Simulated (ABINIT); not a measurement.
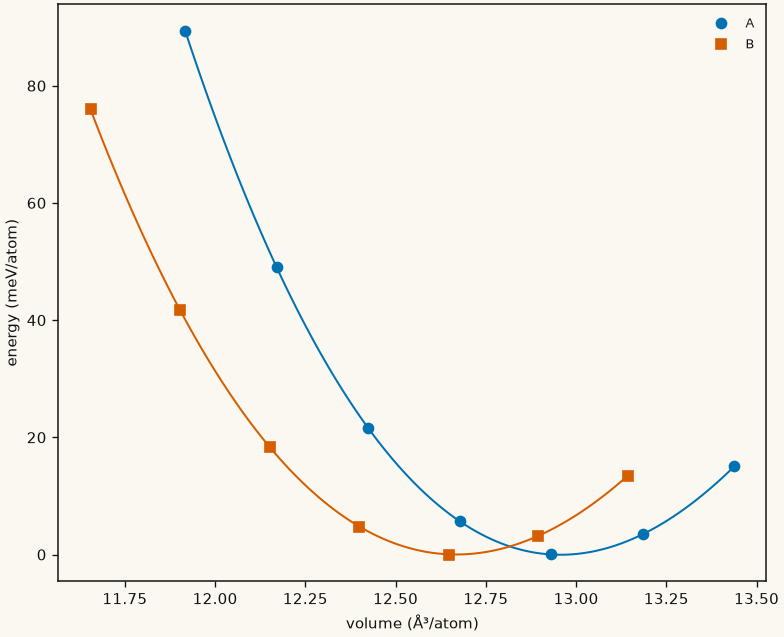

The figure compares two calculations of the energy against volume, each curve from its own zero. The first is for SiRu, space group Pm-3m (No. 221).

The cell holds 2 atoms.

How it was computed, with ABINIT 10.8.3: plane-wave DFT, no spin polarisation; energies at scaled volumes of the given cell, shape and fractions fixed, counted from the fit's minimum, third-order Birch-Murnaghan fit. Level: PBE.

| setting | value |
| --- | --- |
| k mesh | 9×9×9 |
| occupations | Fermi–Dirac |
| smearing width | 0.05 eV |
| potentials | JTH PAW PBE v2.0 |
| wave cutoff | 408.2 eV |
| program settings | ecut fine grid 816.342 eV |

In the second, Ru is replaced by Os on all its sites, which gives SiOs in the same structure.

Q: Which of A and B is the second calculation, and what did the change do?

A: A. The equilibrium volume rises from 12.67 to 12.96 Å³/atom (+2.3 %) and the bulk modulus rises from 258 to 291 GPa (+13 %).

For both, limits of the calculation: pressures at fixed basis lie under the slope of the energies.

V0 and the bulk modulus come from third-order Birch–Murnaghan fits.

Run times: of two timed runs behind this (PBE equation of state; inputs of 2 atoms), the shorter took 25 s of wall time and the longer 43 s, on one thread of Intel Xeon 6975P-C (Granite Rapids). Launch command: `abinit run.abi > log 2>&1`. The hosts were shared with other jobs, which can slow a run.
